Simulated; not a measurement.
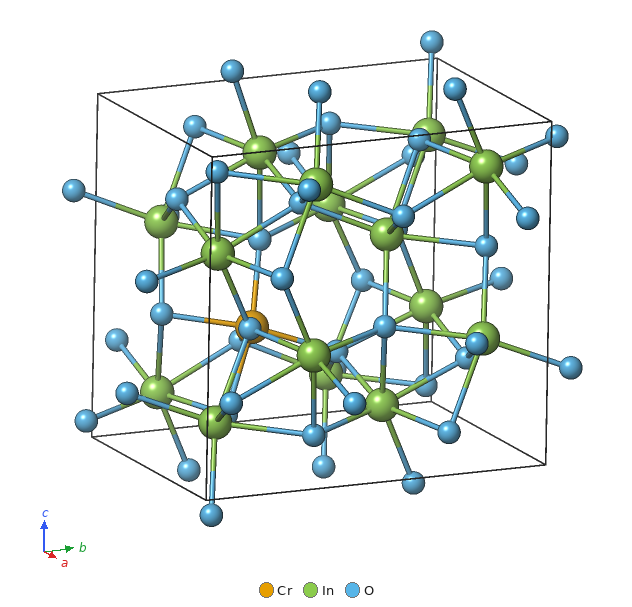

The figure gives a ball-and-stick picture of the atoms, viewed slightly off an axis. Lines trace the edges of the simulation cell. Some atoms of the next cells are drawn as well.

Cell constants: a = 7.97 Å, b = 7.97 Å, c = 7.97 Å, α = 87.00°, β = 87.00°, γ = 87.00°.

Bond cut-offs: Cr–O up to 2.59 Å, In–O up to 2.68 Å (cut-off distances).

The composition is CrIn₁₅O₂₄.

Q: What lattice type does the structure have?

A: Rhombohedral (trigonal R) lattice; the crystal system is trigonal.

Q: What surrounds each In atom?

A: Each In has six O at about 2.1 to 2.4 Å. Not all metal-metal contacts are counted.

Q: What are the neighbours of Cr?

A: Six O in a distorted octahedral arrangement at about 2.0 to 2.1 Å. Not all metal-metal contacts are counted.

Q: What is the dimensionality of the bonded network?

A: The bonds build a three-dimensional framework.

Origin of the cell: a structure as deposited in the Crystallography Open Database, repeated into a supercell with a point defect put in. The atoms were relaxed in a fixed cell with DFT, PBE, plane-wave PAW, scalar-relativistic.

At this level of theory the run's own cell isn't at rest (compressed, at 5 GPa), so its distances can differ from those at equilibrium, the more so the softer the solid.

A run of the calculation behind this (40 atoms in its input) took 7.2 min on 4 threads of Arm Neoverse V1, with a peak memory of 3.2 GiB. Launch command: `dft run input.yaml --threads 4 --pin off --max-ram 8192MiB --backend cpu --events-out ev --progress --plain --runs-dir out`. The host was shared, so the time is rough. The program was a development build.
